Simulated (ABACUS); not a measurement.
## Single-point calculation at one volume of an equation of state, with input and output: PtS$_{2}$ (part 2 of 2)

The same run, continued: PtS$_{2}$ (P-3m1, 3 atoms in the cell); Kohn-Sham DFT of a periodic cell, PBEsol, PseudoDojo NC SR 0.4 PBEsol stringent, no spin polarisation (ABACUS 3.10.1); cutoff 1142.88 eV, 7×7×4 k-mesh, fermi-dirac of 0.05 eV. The structure derives from an entry of the Crystallography Open Database. It belongs to a series of runs on one base structure; here: volume scaled by 0.94.

Geometry of the input (Å; fractional positions):
```
3.4709  0.0000  0.0000
-1.7354  3.0059  0.0000
0.0000  0.0000  4.9359
Pt 0.0000  0.0000  0.0000
S  0.6667  0.3333  0.7730
S  0.3333  0.6667  0.2270
```

Output, continued
```
----------------------------------------------------------
     Energy           Rydberg                 eV
----------------------------------------------------------
 E_KohnSham     -304.9969342724      -4149.6961786365
 E_Harris       -314.9060273044      -4284.5163058834
 E_Fermi        0.9585085639         13.0411780514
----------------------------------------------------------

 PW ALGORITHM --------------- ION=   1  ELEC=   2--------------------------------

 Density error is 0.856553889081
                          Error Threshold = 0.00168091510295
----------------------------------------------------------
     Energy           Rydberg                 eV
----------------------------------------------------------
 E_KohnSham     -305.1028386818      -4151.1370820474
 E_Harris       -291.7926641486      -3970.0428670211
 E_Fermi        0.9048451990         12.3110505137
----------------------------------------------------------

 PW ALGORITHM --------------- ION=   1  ELEC=   3--------------------------------

 Density error is 0.00195430088815
                          Error Threshold = 0.00168091510295
----------------------------------------------------------
     Energy           Rydberg                 eV
----------------------------------------------------------
 E_KohnSham     -305.2497056079      -4153.1353090899
 E_Harris       -305.2231533494      -4152.7740470803
 E_Fermi        0.9183131548         12.4942914540
----------------------------------------------------------

 PW ALGORITHM --------------- ION=   1  ELEC=   4--------------------------------

 Density error is 0.000579740506395
                          Error Threshold = 6.51433629382e-06
----------------------------------------------------------
     Energy           Rydberg                 eV
----------------------------------------------------------
 E_KohnSham     -305.2505881995      -4153.1473173648
 E_Harris       -305.6030183548      -4157.9423756239
 E_Fermi        0.9209930011         12.5307526336
----------------------------------------------------------

 PW ALGORITHM --------------- ION=   1  ELEC=   5--------------------------------

 Density error is 1.90679896658e-05
                          Error Threshold = 1.93246835465e-06
----------------------------------------------------------
     Energy           Rydberg                 eV
----------------------------------------------------------
 E_KohnSham     -305.2507147354      -4153.1490389740
 E_Harris       -305.1910815366      -4152.3376876803
 E_Fermi        0.9195308897         12.5108595870
----------------------------------------------------------

 PW ALGORITHM --------------- ION=   1  ELEC=   6--------------------------------

 Density error is 3.1276896922e-06
                          Error Threshold = 6.35599655528e-08
----------------------------------------------------------
     Energy           Rydberg                 eV
----------------------------------------------------------
 E_KohnSham     -305.2507171324      -4153.1490715870
 E_Harris       -305.2237214180      -4152.7817760493
 E_Fermi        0.9198111261         12.5146723988
----------------------------------------------------------

 PW ALGORITHM --------------- ION=   1  ELEC=   7--------------------------------

 Density error is 1.79525328292e-08
                          Error Threshold = 1.04256323073e-08
----------------------------------------------------------
     Energy           Rydberg                 eV
----------------------------------------------------------
 E_KohnSham     -305.2507177097      -4153.1490794418
 E_Harris       -305.2504671921      -4153.1456709749
 E_Fermi        0.9199569854         12.5166569166
----------------------------------------------------------

 PW ALGORITHM --------------- ION=   1  ELEC=   8--------------------------------

 Density error is 3.19699462834e-09
                          Error Threshold = 5.98417760974e-11
----------------------------------------------------------
     Energy           Rydberg                 eV
----------------------------------------------------------
 E_KohnSham     -305.2507177249      -4153.1490796480
 E_KS(sigma->0) -305.2507168581      -4153.1490678546
 E_Harris       -305.2514077063      -4153.1584673263
 E_band         -21.7920234701       -296.4956901433
 E_one_elec     -150.3042440579      -2044.9941527705
 E_Hartree      87.5001214477        1190.5002273807
 E_xc           -60.1076183134       -817.8061022720
 E_Ewald        -182.3389750676      -2480.8490283993
 E_entropy(-TS) -0.0000017336        -0.0000235869
 E_descf        0.0000000000         0.0000000000
 E_exx          0.0000000000         0.0000000000
 E_Fermi        0.9199705117         12.5168409512
----------------------------------------------------------

 charge density convergence is achieved
 final etot is -4153.1490796 eV
 EFERMI = 12.516840951 eV

 STATE ENERGY(eV) AND OCCUPATIONS    NSPIN == 1
 1/7 kpoint (Cartesian) = 0.0000 0.0000 0.0000 (4551 pws)
       1       -87.8354      0.0102041
       2       -42.0243      0.0102041
       3       -42.0243      0.0102041
       4       -41.8462      0.0102041
       5       -4.09343      0.0102041
       6      -0.380246      0.0102041
       7        4.45093      0.0102041
       8        4.45093      0.0102041
       9        4.60925      0.0102041
      10        7.71984      0.0102041
      11        7.71984      0.0102041
      12        10.1899      0.0102041
      13        10.9047      0.0102041
      14        10.9047      0.0102041
      15        11.9183      0.0102040
      16        14.7357    5.44049e-22
      17        14.7357    5.44049e-22
      18        16.6877    6.03825e-39
      19        18.2295    2.45260e-52

 2/7 kpoint (Cartesian) = -0.041159 0.023763 0.0000 (4547 pws)
       1       -87.8352      0.0612245
       2       -42.0304      0.0612245
       3       -42.0258      0.0612245
       4       -41.8454      0.0612245
       5       -3.79053      0.0612245
       6      -0.601167      0.0612245
       7        4.65195      0.0612245
       8        4.69907      0.0612245
       9        4.91039      0.0612245
      10        7.29961      0.0612245
      11        7.52530      0.0612245
      12        9.46669      0.0612245
      13        10.8259      0.0612245
      14        10.8845      0.0612245
      15        12.0559      0.0612184
      16        13.7398    1.45998e-12
      17        14.5386    1.68214e-19
      18        17.7265    3.44031e-47
      19        19.1087    3.39357e-59

 3/7 kpoint (Cartesian) = -0.082318 0.047526 0.0000 (4532 pws)
       1       -87.8350      0.0612245
       2       -42.0441      0.0612245
       3       -42.0293      0.0612245
       4       -41.8437      0.0612245
       5       -2.98339      0.0612245
       6       -1.04209      0.0612245
       7        4.96545      0.0612245
       8        5.09900      0.0612245
       9        5.81087      0.0612245
      10        6.25812      0.0612245
      11        7.37268      0.0612245
      12        8.71799      0.0612245
      13        10.2700      0.0612245
      14        10.2819      0.0612245
      15        11.0995      0.0612245
      16        13.7710    7.83194e-13
      17        14.6954    7.32060e-21
      18        17.3688    4.39446e-44
      19        20.0743    1.39129e-67

 4/7 kpoint (Cartesian) = -0.12348 0.071289 0.0000 (4510 pws)
       1       -87.8347      0.0612245
       2       -42.0550      0.0612245
       3       -42.0320      0.0612245
       4       -41.8423      0.0612245
       5       -2.07903      0.0612245
       6       -1.40176      0.0612245
       7        4.12886      0.0612245
       8        5.37017      0.0612245
       9        6.29708      0.0612245
      10        7.06549      0.0612245
      11        7.91277      0.0612245
      12        8.50916      0.0612245
      13        9.07399      0.0612245
      14        9.19694      0.0612245
      15        9.91896      0.0612245
      16        13.9593    1.80915e-14
      17        15.1191    1.52721e-24
      18        17.5892    5.35368e-46
      19        18.6986    1.23741e-55

 5/7 kpoint (Cartesian) = -0.041159 0.071289 0.0000 (4527 pws)
       1       -87.8350      0.0612245
       2       -42.0394      0.0612245
       3       -42.0292      0.0612245
       4       -41.8441      0.0612245
       5       -3.23136      0.0612245
       6      -0.922431      0.0612245
       7        4.93574      0.0612245
       8        5.08686      0.0612245
       9        5.42895      0.0612245
      10        6.77671      0.0612245
      11        7.05382      0.0612245
      12        8.83589      0.0612245
      13        10.3221      0.0612245
      14        10.4961      0.0612245
      15        11.9790      0.0612232
      16        13.7219    2.09036e-12
      17        14.0336    4.09728e-15
      18        18.5759    1.44184e-54
      19        18.8949    2.44088e-57

 6/7 kpoint (Cartesian) = -0.082318 0.095052 0.0000 (4513 pws)
       1       -87.8348       0.122449
       2       -42.0500       0.122449
       3       -42.0340       0.122449
       4       -41.8426       0.122449
       5       -2.33941       0.122449
       6       -1.28793       0.122449
       7        4.78887       0.122449
       8        5.23025       0.122449
       9        6.08702       0.122449
      10        6.40789       0.122449
      11        7.23950       0.122449
      12        8.58289       0.122449
      13        9.30259       0.122449
      14        9.68371       0.122449
      15        11.2937       0.122449
      16        13.4905    4.27523e-10
      17        14.3873    6.93947e-18
      18        17.8506    5.74569e-48
      19        19.6637    1.02681e-63

[... levels at 1 further k points ...]

------------------------------------------------------------------------------------------
 TOTAL-FORCE (eV/Angstrom)
------------------------------------------------------------------------------------------
                       Pt1         0.0000000000         0.0000000000         0.0000000000
                        S1         0.0000000000         0.0000000000        -1.9865283592
                        S2         0.0000000000         0.0000000000         1.9865283592
------------------------------------------------------------------------------------------

----------------------------------------------------------------
 TOTAL-STRESS (KBAR)
----------------------------------------------------------------
       202.7263018697        -0.0000000000        -0.0000000000
         0.0000000000       202.7263018653         0.0000000000
         0.0000000000         0.0000000000       140.0982648322
----------------------------------------------------------------
 TOTAL-PRESSURE: 181.850290 KBAR

 --------------------------------------------
 !FINAL_ETOT_IS -4153.1490796479956771 eV
 --------------------------------------------
```

Standard output
```
ABACUS v3.10.1

               Atomic-orbital Based Ab-initio Computation at UStc

%%%%%%%%%%%%%%%%%%%%%%%%%%%%%%%%%%%%%%%%%%%%%%%%%%%%%%%%%%%%%%%%%%%%%%%%%%%%%%%%%%%%%%%%%%%%%%%%%%%%%%%%%
 Warning: the number of valence electrons in pseudopotential > 10 for Pt: [Xe] 4f14 5d9 6s1
 Pseudopotentials with additional electrons can yield (more) accurate outcomes, but may be less efficient.
 If you're confident that your chosen pseudopotential is appropriate, you can safely ignore this warning.
%%%%%%%%%%%%%%%%%%%%%%%%%%%%%%%%%%%%%%%%%%%%%%%%%%%%%%%%%%%%%%%%%%%%%%%%%%%%%%%%%%%%%%%%%%%%%%%%%%%%%%%%%

 UNIFORM GRID DIM        : 40 * 40 * 60
 UNIFORM GRID DIM(BIG)   : 40 * 40 * 60
 ---------------------------------------------------------
 Self-consistent calculations for electrons
 ---------------------------------------------------------
 SPIN    KPOINTS         PROCESSORS  THREADS
 1       28              4           4
 ---------------------------------------------------------
 Use plane wave basis
 ---------------------------------------------------------
 ELEMENT NATOM       XC
 Pt      1
 S       2
 ---------------------------------------------------------
 Initial plane wave basis and FFT box
 ---------------------------------------------------------
 -------------------------------------------
 SELF-CONSISTENT :
 -------------------------------------------
 START CHARGE      : atomic
 ITER       ETOT/eV          EDIFF/eV         DRHO
 DA1     -4.14969618e+03   0.00000000e+00   5.0427e-01
 DA2     -4.15113708e+03  -1.44090341e+00   8.5655e-01
 DA3     -4.15313531e+03  -1.99822704e+00   1.9543e-03
 DA4     -4.15314732e+03  -1.20082748e-02   5.7974e-04
 DA5     -4.15314904e+03  -1.72160920e-03   1.9068e-05
 DA6     -4.15314907e+03  -3.26130585e-05   3.1277e-06
 DA7     -4.15314908e+03  -7.85480456e-06   1.7953e-08
 DA8     -4.15314908e+03  -2.06160649e-07   3.1970e-09
----------------------------------------------------------------
 TOTAL-STRESS (KBAR)
----------------------------------------------------------------
       202.7263018697        -0.0000000000        -0.0000000000
         0.0000000000       202.7263018653         0.0000000000
         0.0000000000         0.0000000000       140.0982648322
----------------------------------------------------------------
 TOTAL-PRESSURE: 181.850290 KBAR
```

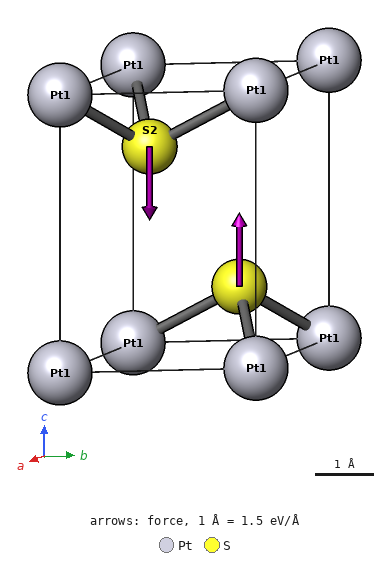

Figure 1. Forces on the atoms as pink arrows (ball-and-stick view of the cell of the calculation, seen slightly off an axis; atoms are numbered from 1 in the order of the input). The largest act on S2, S3 (1.99 eV/Å). The geometry is not a stationary point of this energy.

Hardware used: 4 MPI ranks of Intel Xeon 6975P-C (Granite Rapids). The host was shared with other jobs.
